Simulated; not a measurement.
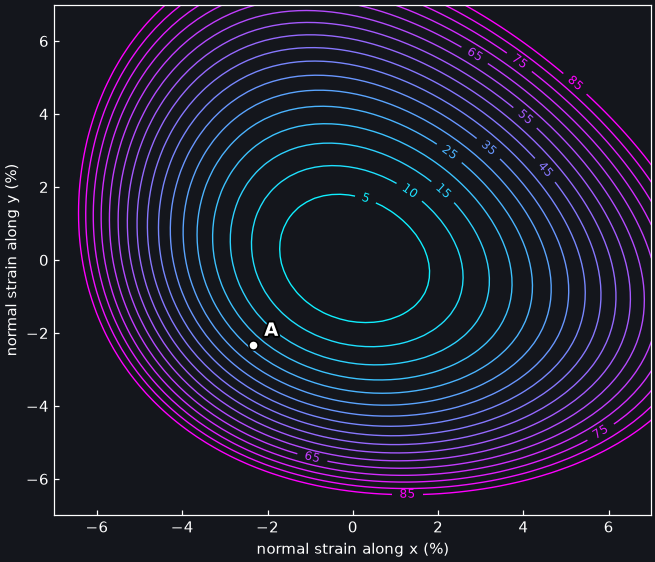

KTaO3 (Pm-3m, No. 221; 5 atoms in the cell). The energy is mapped over two homogeneous strains (x, y and z along the cube axes). The first coordinate is: normal strain along x; the second: normal strain along y. Nothing is relaxed (symmetry fixes all fractional coordinates). The scan uses a 7 × 7 grid; 28 points were computed and 21 follow by symmetry. Energies: meV/atom, counted from the lowest grid point. Theory: DFT PBE, scalar-relativistic, plane waves, PAW. Settings: cutoff 520 eV, k-mesh 8×8×8, gaussian smearing 0.05 eV, no spin polarisation.

Drawn: contour lines labelled in meV/atom (none above 85), the point A. Between grid points the surface is interpolated.

Q: Is A at rest? If not, where is it pushed?

A: A, at normal strain along x = −2.33 %, normal strain along y = −2.33 %, is not a stationary point. The computed force is 10 meV/atom for each 1 % towards larger values of normal strain along x and 10 meV/atom for each 1 % towards larger values of normal strain along y.

Run time: the run behind this (5 atoms in its input) took 4.8 min on one thread of Arm Neoverse V2. Launch command: `dft run input.yaml --threads 1 --pin off --max-ram 2048MiB --backend cpu --events-out ev --progress --plain --runs-dir out`. The host was shared, so the time is rough. The program was a development build.
